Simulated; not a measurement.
Geometry relaxation, with input and output: LiPb

LiPb (Pm-3m, 2 atoms in the cell), computed with DFT PBEsol, scalar-relativistic, plane waves, PAW, no spin polarisation.

The structure derives from an entry of the Crystallography Open Database.

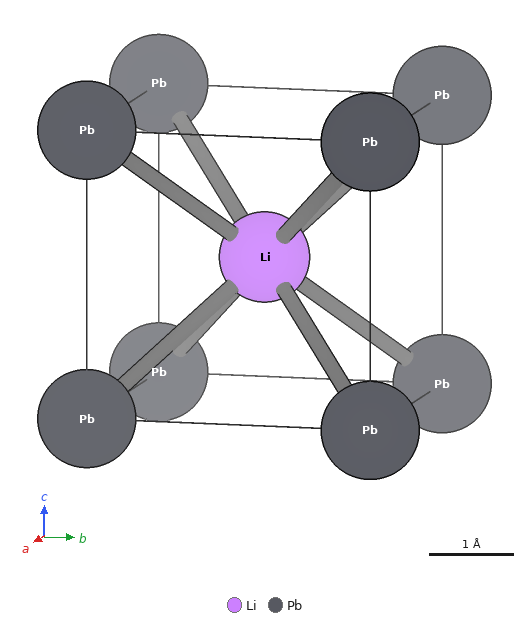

The starting structure (ball-and-stick view of the cell of the calculation, seen slightly off an axis). An atom can appear more than once, as a periodic image.

Summary:

| quantity | value |
| --- | --- |
| outcome | converged |
| space group (tolerance 0.01 Å) | Pm-3m (221) |
| electrons treated | 17 |
| free energy | −11958.5206 eV |
| Fermi energy | 8.374 eV |
| gap on the k-point mesh | none (metallic) |
| pressure | 0.00 GPa |
| final volume | 43.43 Å³ |
| largest force (length of the vector) at the end | under 0.001 eV/Å |
| final cell | a = 3.515 Å, b = 3.515 Å, c = 3.515 Å, α = 90.00°, β = 90.00°, γ = 90.00° |
| hardware | 1 thread of Intel Xeon (Granite Rapids), 16 GiB of memory available, shared host |
| wall time | 6.4 s |
| peak memory | 0.42 GiB |

Spin–orbit coupling is left out, which matters for Pb.

Input:
```yaml
crystal:
  lattice:
    - [3.522, 0.0, 0.0]
    - [0.0, 3.522, 0.0]
    - [0.0, 0.0, 3.522]
  atoms:
    - { symbol: Li, position: [0.5, 0.5, 0.5] }
    - { symbol: Pb, position: [0.0, 0.0, 0.0] }
basis:
  ecutwfc: 420
kpoints:
  mp_grid: { grid: [12, 12, 12] }
hamiltonian:
  xc: pbesol
scf:
  occupations: { method: gaussian, width: 0.1 }
output:
  forces: true
  stress: true
  eigenvalues: true
  write_density: true
  write_potential: true
  elf: true
  volumetric_format: npy
relax:
  adjacent_minimum: "off"
  f_tol: 0.005
  max_steps: 80
  cell: { stress_tol: 0.05 }
```

Command:
```bash
dft run input.yaml --threads 1 --pin off --max-ram 2560MiB --backend cpu --events-out ev --progress --plain --runs-dir out
```

Output:
```
Engine: dft, x86_64-unknown-linux-gnu
Pseudopotentials: kind: paw
Pseudopotential: Li, paw, valence charge 3, recommended cutoff 420 eV (normal), Li.paw
Pseudopotential: Pb, paw, valence charge 14, recommended cutoff 420 eV (normal), Pb.paw
Functional definition: PBEsol
  exchange = pbesol_x
  correlation = pbesol_c
Crystal: 2 atoms, lattice volume = 43.689 Å³
Basis set: ecut = 420 eV, 847 PW (Γ), exchange–correlation on 48×48×48 points (8 copies of the dense FFT grid, shifted against one another)
Bands: 13, of which v1, the nominal top of the filled ones, is band 9 counted from 1 (8 counted from 0)
Symmetry: 48 space group operations
Space group: Pm-3m (ITA 221), of the structure as read, at distance tolerance 3.5e-5 Å
k-points: 84 of 1728
Non-local potential: Li, projectors of the file, l = 0: 3, l = 1: 2, l = 2: 1
Non-local potential: Pb, projectors of the file, l = 0: 2, l = 1: 2, l = 2: 2, l = 3: 2
PAW form: soft (Blöchl's): semilocal exchange-correlation on the pseudo side does not see the compensation charge
PAW frozen core: Pb, regenerated for the run's functional, and the local potential with it (the file was generated under x = pbe(κ = 0.804, μ = 0.2195149727645171), c = pbe(β = 0.06672455060314922))
PAW one-centre angular grid: Li, 110 points (default); XC on 64 Gauss nodes
PAW one-centre angular grid: Pb, 590 points (default); XC on 64 Gauss nodes
Initial density: superposition of atomic densities (neutral atoms: chi_scale 0, normalization atom), corrected by the library's trained network
Initial wavefunctions: pseudopotential atomic-orbital guess
Functional: x = pbesol(κ = 0.804, μ = 0.12345679012345678), c = pbesol(β = 0.046)
SCF iter   1: F=—  HF=-11958.522083 eV  |F-HF|=—  |Δ(HF+E_count)|=         —  Δρ=2.09e-3  dr2=1.12e-3  ethr=1.77e-3  ⟨swp⟩=6.0  Hψ=6263  notcnv=0
preconditioner: auto → none  [metal: Δε(μ)=0.035 eV  Ē_g=17.791 eV  σ=0.100 eV  W_gap=0.19  n_scr=6 (ndim 8)  ℏωp=21.8 eV  f_vac=0.000  D(μ)=0.78/eV (n_scr^D=6)  sad-step TF]
SCF iter   2: F=—  HF=-11958.520701 eV  |F-HF|=—  |Δ(HF+E_count)|=   1.38e-3  Δρ=1.16e-3  dr2=4.15e-4  ethr=6.62e-6  ⟨swp⟩=2.3  Hψ=2395  notcnv=0
SCF iter   3: F=—  HF=-11958.520572 eV  |F-HF|=—  |Δ(HF+E_count)|=   1.28e-4  Δρ=5.91e-4  dr2=2.18e-4  ethr=2.44e-6  ⟨swp⟩=2.0  Hψ=1770  notcnv=0
SCF iter   4: F=—  HF=-11958.520469 eV  |F-HF|=—  |Δ(HF+E_count)|=   1.04e-4  Δρ=1.32e-4  dr2=1.54e-5  ethr=1.28e-6  ⟨swp⟩=2.1  Hψ=1584  notcnv=0
SCF iter   5: F=—  HF=-11958.520458 eV  |F-HF|=—  |Δ(HF+E_count)|=   1.07e-5  Δρ=4.08e-5  dr2=1.62e-6  ethr=9.04e-8  ⟨swp⟩=2.0  Hψ=1687  notcnv=0
SCF iter   6: F=—  HF=-11958.520457 eV  |F-HF|=—  |Δ(HF+E_count)|=   5.39e-7  Δρ=1.93e-5  dr2=3.60e-7  ethr=9.55e-9  ⟨swp⟩=2.0  Hψ=1652  notcnv=0
SCF iter   7: F=-11958.520457 eV  HF=-11958.520457 eV  |F-HF|=2.79e-8  |Δ(HF+E_count)|=   1.54e-7  Δρ=5.26e-6  dr2=2.77e-8  ethr=5.88e-10  ⟨swp⟩=9.9  Hψ=7041  notcnv=0
SCF 1 converged in 7 iterations: F = -11958.520457 eV  dr2 = 2.77e-8
  greatest PAW one-centre occupation: 1.000 electrons in one spin orbital (limit 2), on the Li atom at site 0 (counted from 0), in its partial waves of l = 0
relax step   1: F+E_penalty+E_count = -11958.52045709 eV  Δ(F+E_penalty+E_count) = +0.000e0 eV  max|allowed force component| = 1.972e-30 eV/Å  Δτ_max = 0.0000 Å  P = -0.212 GPa  Ω = 43.689 Å³  (7 SCF iters, dr2 threshold 1.00e-7 eV, accepted)
Crystal: 2 atoms, lattice volume = 43.354 Å³
Initial density: handed on by an earlier stage of this run
Initial wavefunctions: those handed on with the density
iter 1 solved again at ethr=3.85e-8 eV; its pass at ethr=3.10e-3 eV (dr2=6.55e-6 eV) is discarded
SCF iter   1: F=—  HF=-11958.520660 eV  |F-HF|=—  |Δ(HF+E_count)|=         —  Δρ=1.78e-4  dr2=2.29e-5  ethr=3.85e-8  ⟨swp⟩=4.0  Hψ=8866  notcnv=0
eigensolver tolerance schedule calibrated: the retry pair's looser diagonalisation under-reported the residual by θ = 0.71 (0.15/decade); ethr = c·dr2/N_el runs at the constant in force after the calibration composes with the one it found (an armed cap, an earlier calibration), c = 4.7e-2
preconditioner: auto → none  [metal: Δε(μ)=0.041 eV  Ē_g=17.838 eV  σ=0.100 eV  W_gap=0.22  n_scr=6 (ndim 8)  ℏωp=21.8 eV  f_vac=0.000  D(μ)=0.78/eV (n_scr^D=6)]
SCF iter   2: F=—  HF=-11958.520644 eV  |F-HF|=—  |Δ(HF+E_count)|=   1.61e-5  Δρ=8.98e-5  dr2=1.58e-6  ethr=3.85e-8  ⟨swp⟩=2.0  Hψ=1726  notcnv=0
SCF iter   3: F=—  HF=-11958.520644 eV  |F-HF|=—  |Δ(HF+E_count)|=   4.24e-7  Δρ=2.77e-5  dr2=1.33e-7  ethr=3.11e-10  ⟨swp⟩=10.2  Hψ=7967  notcnv=0
SCF iter   4: F=-11958.520644 eV  HF=-11958.520644 eV  |F-HF|=1.94e-9  |Δ(HF+E_count)|=   1.32e-8  Δρ=3.79e-6  dr2=4.62e-9  ethr=3.11e-10  ⟨swp⟩=8.4  Hψ=5477  notcnv=0
SCF 2 converged in 4 iterations: F = -11958.520644 eV  dr2 = 4.62e-9
relax step   2: F+E_penalty+E_count = -11958.52064359 eV  Δ(F+E_penalty+E_count) = -1.865e-4 eV  max|allowed force component| = 2.169e-30 eV/Å  Δτ_max = 0.0000 Å  P = +0.065 GPa  Ω = 43.354 Å³  energy of the carried Pulay correction = +3.108e-5 eV  (4 SCF iters, dr2 threshold 1.12e-7 eV, accepted)
Crystal: 2 atoms, lattice volume = 43.432 Å³
iter 1 solved again at ethr=2.01e-9 eV; its pass at ethr=3.10e-3 eV (dr2=3.41e-7 eV) is discarded
SCF iter   1: F=—  HF=-11958.520658 eV  |F-HF|=—  |Δ(HF+E_count)|=         —  Δρ=3.97e-5  dr2=1.26e-6  ethr=2.01e-9  ⟨swp⟩=4.0  Hψ=8862  notcnv=0
eigensolver tolerance schedule calibrated: the retry pair's looser diagonalisation under-reported the residual by θ = 0.73 (0.12/decade); ethr = c·dr2/N_el runs at the constant in force after the calibration composes with the one it found (an armed cap, an earlier calibration), c = 7.2e-2
preconditioner: auto → none  [metal: Δε(μ)=0.039 eV  Ē_g=17.838 eV  σ=0.100 eV  W_gap=0.21  n_scr=6 (ndim 8)  ℏωp=21.8 eV  f_vac=0.000  D(μ)=0.78/eV (n_scr^D=6)]
SCF iter   2: F=—  HF=-11958.520652 eV  |F-HF|=—  |Δ(HF+E_count)|=   5.65e-6  Δρ=1.92e-5  dr2=7.62e-8  ethr=2.01e-9  ⟨swp⟩=2.0  Hψ=1815  notcnv=0
SCF iter   3: F=-11958.520652 eV  HF=-11958.520652 eV  |F-HF|=9.66e-10  |Δ(HF+E_count)|=   2.51e-8  Δρ=5.87e-6  dr2=6.15e-9  ethr=4.44e-11  ⟨swp⟩=8.0  Hψ=6149  notcnv=0
SCF 3 converged in 3 iterations: F = -11958.520652 eV  dr2 = 6.15e-9
relax step   3: F+E_penalty+E_count = -11958.52065188 eV  Δ(F+E_penalty+E_count) = -8.289e-6 eV  max|allowed force component| = 4.930e-31 eV/Å  Δτ_max = 0.0000 Å  P = -0.001 GPa  Ω = 43.432 Å³  energy of the carried Pulay correction = +2.380e-5 eV  (3 SCF iters, dr2 threshold 1.05e-8 eV, accepted)
Initial wavefunctions: pseudopotential atomic-orbital guess (no wavefunctions were taken with the density)
iter 1 solved again at ethr=5.15e-7 eV; its pass at ethr=3.10e-3 eV (dr2=8.75e-5 eV) is discarded
SCF iter   1: F=—  HF=-11958.520634 eV  |F-HF|=—  |Δ(HF+E_count)|=         —  Δρ=6.81e-6  dr2=7.21e-9  ethr=5.15e-7  ⟨swp⟩=2.7  Hψ=9008  notcnv=0
eigensolver tolerance schedule: the retry pair's looser diagonalisation over-reported the residual by 12148.13 of it (diagonalisation noise at an unbounded share of the residual, at the tolerance the schedule requests for it); recorded, not acted on — ethr = c·dr2/N_el stays at c = 1.0e-1
preconditioner: auto → none  [metal: Δε(μ)=0.039 eV  Ē_g=17.837 eV  σ=0.100 eV  W_gap=0.21  n_scr=6 (ndim 8)  ℏωp=21.8 eV  f_vac=0.000  D(μ)=0.78/eV (n_scr^D=6)]
SCF iter   2: F=—  HF=-11958.520629 eV  |F-HF|=—  |Δ(HF+E_count)|=   5.19e-6  Δρ=3.07e-6  dr2=1.21e-9  ethr=4.24e-11  ⟨swp⟩=2.8  Hψ=2195  notcnv=0
SCF iter   3: F=—  HF=-11958.520629 eV  |F-HF|=—  |Δ(HF+E_count)|=   1.67e-9  Δρ=1.11e-6  dr2=1.55e-10  ethr=7.14e-12  ⟨swp⟩=1.9  Hψ=1722  notcnv=0
SCF iter   4: F=-11958.520629 eV  HF=-11958.520629 eV  |F-HF|=1.82e-12  |Δ(HF+E_count)|=  2.60e-10  Δρ=6.47e-8  dr2=2.80e-12  ethr=1.00e-12  ⟨swp⟩=4.8  Hψ=5544  notcnv=0
SCF 4 converged in 4 iterations: F = -11958.520629 eV  dr2 = 2.80e-12
relax step   4: F+E_penalty+E_count = -11958.52062891 eV  Δ(F+E_penalty+E_count) = +2.298e-5 eV  max|allowed force component| = 2.958e-31 eV/Å  Δτ_max = 0.0000 Å  P = -0.001 GPa  Ω = 43.432 Å³  stress off target by 7.22e-4 GPa  SCF on the basis re-selected at this cell (its energy is not comparable with the rows above)  (4 SCF iters)
```

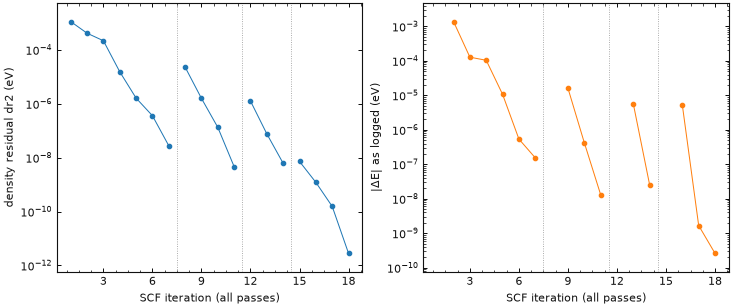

Convergence of the self-consistent field: density residual dr2 and size of the energy change against the SCF iteration. The dotted lines part the SCF passes of the relaxation: geometry steps, rejected trials and re-solves on a re-selected basis. The passes take 7, 4, 3 and 4 iterations.

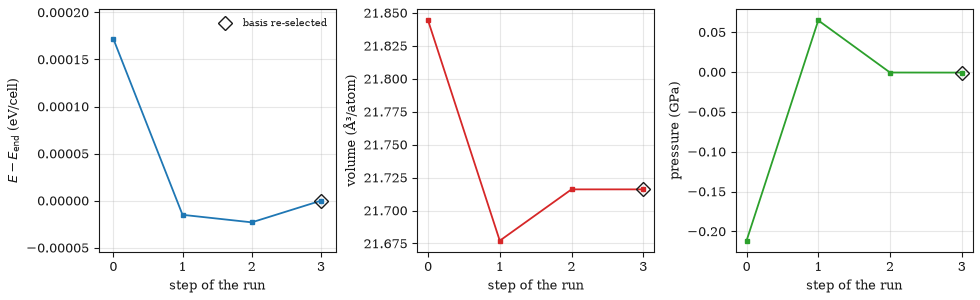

Progress of the relaxation, step by step (the first geometry is step 0 here and step 1 in the log). The energy falls by 0.2 meV per cell of the calculation in 2 geometry steps. All forces vanish by symmetry, so only the cell relaxes. The pressure goes from −0.21 to 0.00 GPa. No atom moves by more than 0.005 Å relative to the cell. Cell: a = b = c 3.522 → 3.515 Å (−0.2 %). Volume −0.6 %. Among the contacts that change: Li1–Pb2 3.050 → 3.044 Å. The space group stays Pm-3m (No. 221). A last SCF at the same geometry on a re-selected plane-wave basis shifts the energy by +0.0 meV per cell of the calculation. (Atoms are counted from 1 in the order of the input.)

```
basis re-selected at this cell: Δ(F+E_penalty+E_count) = +2.298e-5 eV, ΔP = -0.000 GPa vs the last step (what re-selecting the basis moved, of the pressure what is left beyond the Pulay correction that the steps carried, after the strain that the cell walked since its last selection, with what the two solves' SCF thresholds leave and, on support functions, any second-order correction that the steps lacked; it is no measure of the basis error at this ecutwfc). This SCF's stress stands 7.22e-4 GPa from its target on what of the cell is left free (relax.cell.stress_tol is 5.00e-2 GPa) and its largest allowed force component is 2.96e-31 eV/Å (relax.f_tol is 5.00e-3 eV/Å): within both
SCF converged after 4 iterations
Free energy (F): -11958.520629 eV
Harris-Foulkes:  -11958.520629 eV  (|F-HF|=1.82e-12)
Internal energy: -11958.516742 eV  (E = F + TS)
E sigma→0 (E₀):  -11958.518685 eV
Entropy (-TS):   -0.003887 eV (-1.944 meV/atom)
Fermi energy:    8.373710 eV
--- Per-component energies (eV) ---
  E_band       = -139.426333
  E_kinetic    = 312.500906
  E_local      = -1233.527123  (includes V_loc(G=0)·N_el)
  E_nonlocal   = 318.330656
  E_hartree    = 479.766310
  E_xc         = -229.609749
  E_vxc        = -146.633806  (∫ρ·V_xc dr)
  E_paw        = -10276.702574  (= ΣΔE_a)
  E_vpaw       = -349.629591  (= ΣTr[D̂ρ^β])
  E_aug_tail   = 0.000063  (compensation charges beyond the density's cutoff)
  E_ewald      = -1329.337348
  E_core_change = 0.062117  (= ΣΔE_core)
  E_smearing   = -0.003887  (= −TS)
  E_closure    = -0.000000  (closes the sum)
  Σ components = -11958.520629   (vs F -11958.520629, Δ=0.00e0)
--- Forces (eV/Å), atoms counted from 1 ---
  atom   1  Li     0.00000000    -0.00000000    -0.00000000
  atom   2  Pb    -0.00000000     0.00000000     0.00000000
  max |Σ_I F_I| component: 5.09e-31 eV/Å
--- Stress (GPa, compression-positive) ---
       -0.000722      -0.000000       0.000000
       -0.000000      -0.000722      -0.000000
        0.000000      -0.000000      -0.000722
  P = ⅓ Tr σ = -0.0007 GPa (-0.007 kbar)
--- Band table (eV; the first three rows and the last of 84) ---
  k-point 0: bands = ["-37.6705", "-8.5130", "-8.5130", "-8.2501", "-8.2501", "-8.2501", "-2.2635", "10.6352", "10.6352", "10.6352", "13.9602", "14.8373", "14.8373"]
  k-point 1: bands = ["-37.6704", "-8.5119", "-8.4974", "-8.2557", "-8.2557", "-8.2496", "-2.1930", "9.8224", "10.7328", "10.7328", "14.1224", "14.8962", "15.6266"]
  k-point 2: bands = ["-37.6701", "-8.5090", "-8.4549", "-8.2710", "-8.2710", "-8.2483", "-1.9853", "8.3370", "11.0205", "11.0205", "14.2074", "15.0728", "17.4168"]
  k-point 83: bands = ["-37.6665", "-8.4317", "-8.4317", "-8.4317", "-8.1152", "-8.1152", "2.6607", "7.7237", "7.7237", "7.7237", "10.8546", "10.8546", "10.8546"]
--- Relaxed structure (3 steps of the walk, 3 accepted, 1 SCFs on fresh bases) ---
  F+E_penalty+E_count = -11958.52062891 eV   max|allowed force component| = 2.958e-31 eV/Å   (the final SCF, on the basis selected at the relaxed cell)
  cell:  # Å, volume = 43.4321 Å³
    - [3.5150948847703827, 2.0061770254033705e-35, 3.209883240645393e-35]
    - [-4.4135894558874153e-35, 3.5150948847703827, 0.0]
    - [3.209883240645393e-35, -1.6049416203226965e-35, 3.5150948847703827]
  atoms:
    - { symbol: Li, position: [0.5, 0.5, 0.5] }
    - { symbol: Pb, position: [2.7341424537034294e-35, 2.7341424537011496e-35, 1.036120031472424e-48] }
```

Trajectory as extended XYZ (Å, eV, eV/Å), 4 frames, from step=1 to step=4:
```
2
Lattice="3.5220 0.0000 0.0000 0.0000 3.5220 0.0000 0.0000 0.0000 3.5220" Properties=species:S:1:pos:R:3:forces:R:3 step=1 energy=-11958.52046 pressure_GPa=-0.21
Li    1.7610    1.7610    1.7610    0.0000   0.0000   0.0000
Pb    0.0000    0.0000    0.0000    0.0000   0.0000   0.0000
2
Lattice="3.5130 0.0000 0.0000 0.0000 3.5130 0.0000 0.0000 0.0000 3.5130" Properties=species:S:1:pos:R:3:forces:R:3 step=2 energy=-11958.52064 pressure_GPa=0.06
Li    1.7565    1.7565    1.7565    0.0000   0.0000   0.0000
Pb    0.0000    0.0000    0.0000    0.0000   0.0000   0.0000
2
Lattice="3.5151 0.0000 0.0000 0.0000 3.5151 0.0000 0.0000 0.0000 3.5151" Properties=species:S:1:pos:R:3:forces:R:3 step=3 energy=-11958.52065 pressure_GPa=-0.00
Li    1.7575    1.7575    1.7575    0.0000   0.0000   0.0000
Pb    0.0000    0.0000    0.0000    0.0000   0.0000   0.0000
2
Lattice="3.5151 0.0000 0.0000 0.0000 3.5151 0.0000 0.0000 0.0000 3.5151" Properties=species:S:1:pos:R:3:forces:R:3 step=4 energy=-11958.52063 pressure_GPa=-0.00
Li    1.7575    1.7575    1.7575    0.0000   0.0000   0.0000
Pb    0.0000    0.0000    0.0000    0.0000   0.0000   0.0000
```

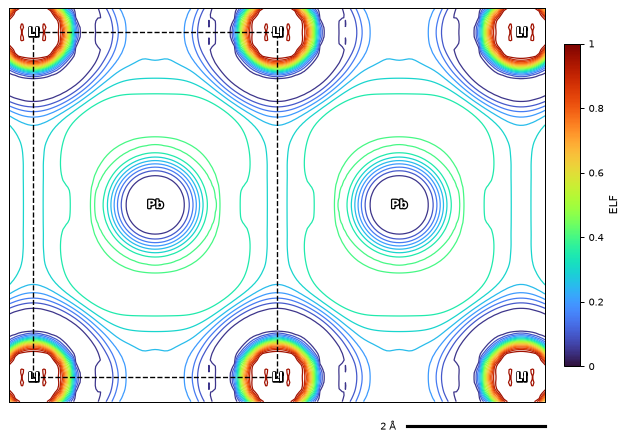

ELF on the (110) plane of the conventional cell. The strong features right at Li lie inside the PAW spheres (semicore, d or f shells) and say nothing about bonding. In a PAW calculation such maps are meaningful between the atoms, not at the nuclei.
